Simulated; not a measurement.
# SnSeS (slab): what the fields show

```yaml
crystal:
  lattice:
    - [3.74522, 0.00000, 0.00000]
    - [-1.87261, 3.24346, 0.00000]
    - [0.00000, 0.00000, 23.66763]
  atoms:
    - { symbol: Se, position: [0.00000, 0.00000, 0.19013] }
    - { symbol: Sn, position: [0.33333, 0.66667, 0.25861] }
    - { symbol: S, position: [0.66667, 0.33333, 0.32043] }
    - { symbol: Se, position: [0.66667, 0.66667, 0.47761] }
    - { symbol: Sn, position: [0.00000, 0.33333, 0.54608] }
    - { symbol: S, position: [0.33333, 0.00000, 0.60790] }
```

A point of a scan over the structure, not its minimum.

The calculation used an electronic-structure code, DFT PBE+D3(BJ), scalar-relativistic, plane waves, PAW.

In a PAW calculation such maps are meaningful between the atoms, not at the nuclei.

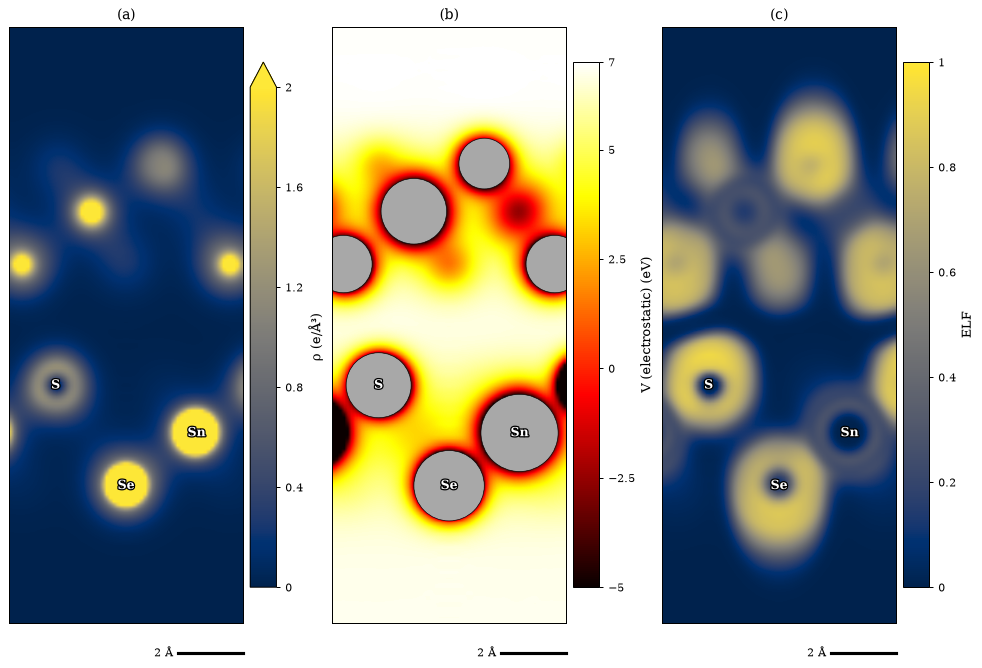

Figure 1. (a) valence electron density; (b) electrostatic potential (local pseudopotential plus Hartree) felt by an electron; (c) electron localisation function on the (110) plane of the calculation cell, a cut from vacuum to vacuum. Grey discs cover the atomic cores in the potential map.

### What do the fields say about this system?

The section cuts through Se, Sn and S sites.
Atoms just off the plane (Se, 0.6 Å away, Sn, 0.6 Å away and S, 0.6 Å away) can leave unmarked features too.
Sn–Se (2.70 Å): ρ at the midpoint is about 0.4 e/Å³; the ELF is about 0.60 at the midpoint.
The density dies away to nearly zero in the vacuum.
The ELF also peaks beside Se and S, away from the bonds: lone-pair regions.
Outside the cores the potential energy rises away from the atoms and is highest in the vacuum; its zero is arbitrary.

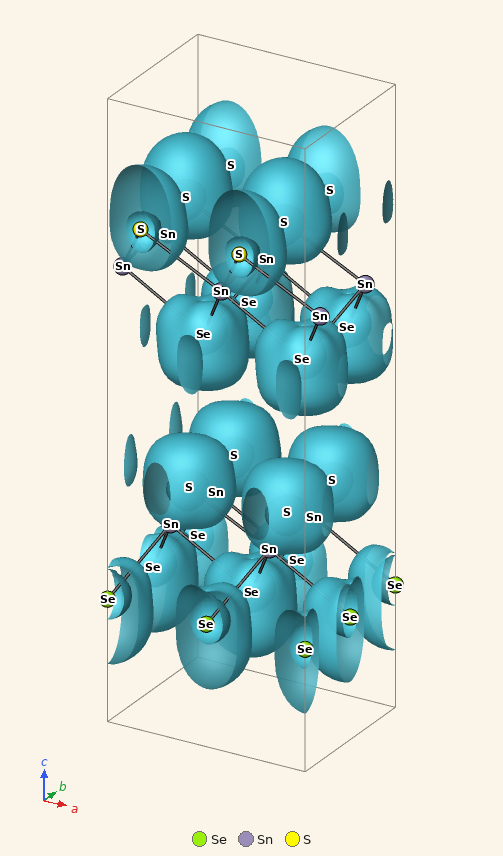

Figure 2. Isosurface of the electron localisation function at 0.7 (cyan), seen slightly off an axis. Core shells and regions of very low density are left out. Sticks mark near contacts.

### Identify the bonds, lone pairs and shells in this picture.

The surface consists of two regions wrapped around S (the valence shell of each) and two regions wrapped around Se (the valence shell of each), counted in one cell of 6 atoms. Counts are for one cell; the picture repeats the cell along the surface. Along the contacts the grid gives the following. Sn–S (2.61 Å): the ELF peaks at about 0.85 in the valence shell of S, 0.8 Å from its nucleus, and is about 0.55 at the midpoint.

### Does the calculation make it a metal, or give it a gap?

It is gapped, with a Kohn–Sham gap of 0.65 eV at the computed k-points, an upper bound to the gap of this method.

The PBE+D3(BJ) single point behind this (6 atoms in its input) took 29 s of wall time on 4 threads of Arm Neoverse N1, with a peak memory of 0.83 GiB. Command: `dft run input.yaml --threads 4 --pin off --max-ram 12288MiB --backend cpu --events-out ev --progress --plain --runs-dir out`. The host was shared, so the time is rough. The program was a development build.
